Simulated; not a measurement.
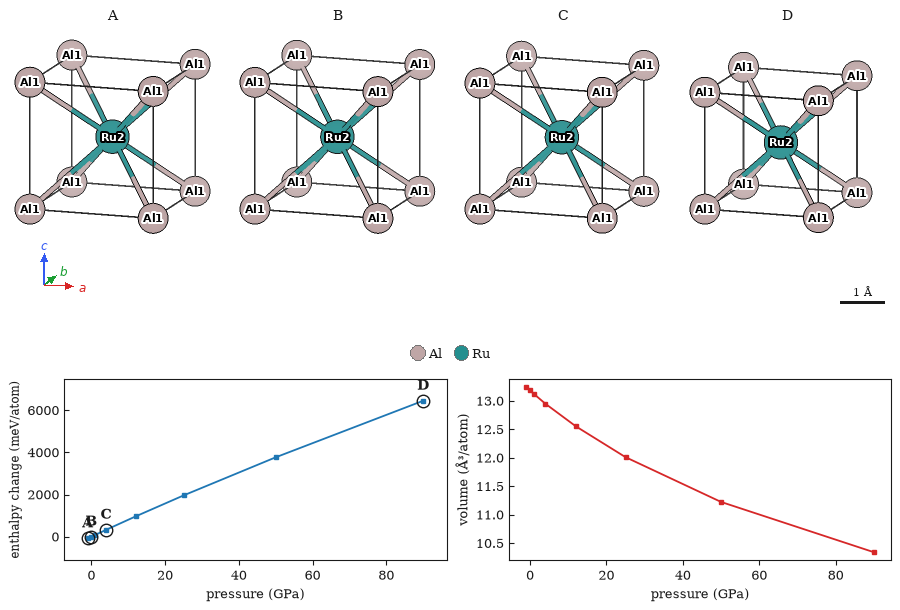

Members of a series of calculations on a crystal of AlRu (set up in Pm-3m), marked on the first curve. The picture is a ball-and-stick view of the cell of the calculation, seen slightly off an axis.

Theory: DFT PBEsol, scalar-relativistic, plane waves, PAW. Set-up: plane-wave cutoff 420 eV; occupations gaussian; smearing width 0.1 eV; no spin polarisation. The k-mesh is chosen for each cell (14×14×14, 16×16×16).

Describe the series.

Answer. The structure is relaxed at several pressures. A (pressure −1.0 GPa): enthalpy change −82.5 meV/atom, volume 13.24 Å³ per atom. B (pressure 0.0 GPa): enthalpy change 0.0 meV/atom, volume 13.18 Å³ per atom. C (pressure 4.0 GPa): enthalpy change 326 meV/atom, volume 12.95 Å³ per atom. D (pressure 90.0 GPa): enthalpy change 6451 meV/atom, volume 10.34 Å³ per atom. The rest compares A with D. Cell: a = b = c 2.981 → 2.745 Å (−7.9 %). Volume −21.9 %. Some distances before and after: Al–Ru 2.582 → 2.377 Å.

Cost: 8 of the runs behind this (inputs of 2 atoms) needed 3.3 to 12 s of wall time each (median 8.4 s), on 1 to 4 threads of Arm Neoverse V1 or Arm Neoverse V2. For example: PBEsol cell relaxation, 3.3 s on 4 threads. The hosts were shared with other jobs. The program was a development build.
